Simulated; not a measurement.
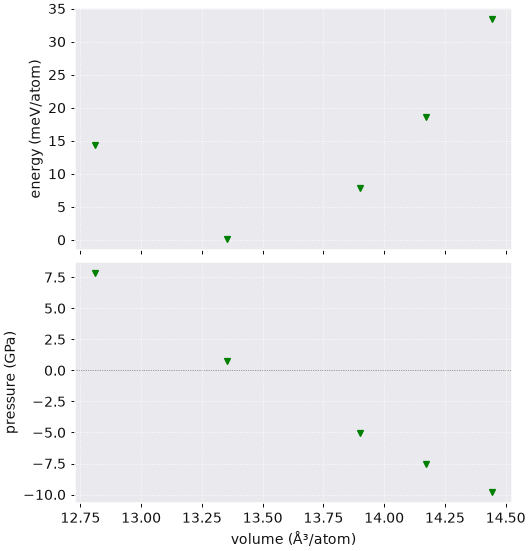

The plot gives the computed energy and pressure against volume for BAs, space group F-43m (No. 216).

Cell as given: a = 3.378 Å, b = 3.378 Å, c = 3.378 Å, α = 60.00°, β = 60.00°, γ = 60.00°; 2 atoms.

Calculation: plane-wave DFT, no spin polarisation; energies at scaled volumes of the given cell, shape and fractions fixed, counted from the fit's minimum, third-order Birch-Murnaghan fit. Level: HISS.

```csv
setting,value
k mesh,5×5×5
occupations,Fermi–Dirac
smearing width,0.05 eV
potentials,built-in PAW
wave cutoff,420 eV
density cutoff,1680 eV
```

The points at volume 13.08 Å³/atom and 13.63 Å³/atom are left out of the plot. What values does the calculation give there?

```tsv
volume (Å³/atom)	energy (meV/atom)	pressure (GPa)
13.08	4.26	4.13
13.63	1.52	-2.30
```

Note: coarse k mesh.

Time and hardware: the HISS equation of state behind this (2 atoms in its input) needed 58 s on 2 threads of Arm Neoverse V2. The host was shared, and the program was a development build.
